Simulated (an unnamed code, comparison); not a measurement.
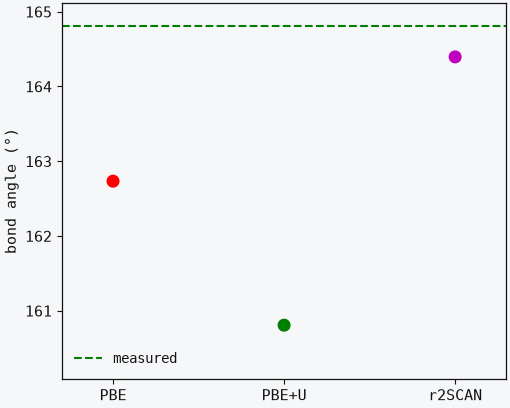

Plotted: angle W–O(h)–Ni by several levels of theory beside the measured value for Sr₂NiWO₆, space group I4/m (No. 87).

Calculation (unnamed code): density functional and related methods for the ideal system with static nuclei, beside a published experiment.

The measurement: neutron powder diffraction, Rietveld refinement; solid-state synthesised polycrystal.

Settings: PBE: 420 eV, k mesh 4×4×2, own relaxed cell; PBE+U: 420 eV, k mesh 4×4×2, own relaxed cell; r2SCAN: 500 eV, k mesh 4×4×2, own relaxed cell.

Levels marked +U use U_eff: Ni 6.2 eV.

### What is the measured value?

The measured value is 164.81 °.

### Which level comes nearest, and how far is each from the measurement?

Nearest: r2SCAN. From nearest to farthest: r2SCAN 164.4 (−0.4); PBE 162.7 (−2.1); PBE+U 160.8 (−4.0) (values in °).

### Do the levels err to one side?

All levels lie below the measurement.

Caveats: about the measurement and the calculation: same angle through O on site h in the same phase, measured near zero temperature.

Notes kept with the whole set of runs made for this paper; some concern runs or levels that aren't shown here:
- Runs in an order other than the parallel one start from the cell relaxed with parallel moments.
- Several PBE runs start on purpose from the saved state of the run before and warn of a different spin seed; their moments stay within 0.005 μB of the ground state's.
- Several PBE+U runs start on purpose from the saved state of the run before and warn of a different spin seed; their moments stay within 0.005 μB of the ground state's.
- Several r2SCAN runs start on purpose from the saved state of the run before and warn of a different spin seed; their moments stay within 0.005 μB of the ground state's.
- Under +U the open shells can settle in a state that is not the lowest; the run searched for lower states on a coarse mesh only.

Wall time of the runs with 20 atoms in the input, where recorded: PBE+U cell relaxation, 22 s on 8 threads of Intel Xeon 6975P-C (Granite Rapids); r2SCAN cell relaxation, 58 s on 8 threads of Intel Xeon Platinum 8375C (Ice Lake); PBE cell relaxation, 64 s on 8 threads of Arm Neoverse V2. Launch command: `dft run input.yaml --threads 8 --pin off --max-ram 22528MiB --backend cpu --events-out ev --progress --plain --runs-dir out`. Each time covers all that its run computed. The hosts were shared with other jobs. The unnamed code was a development build.
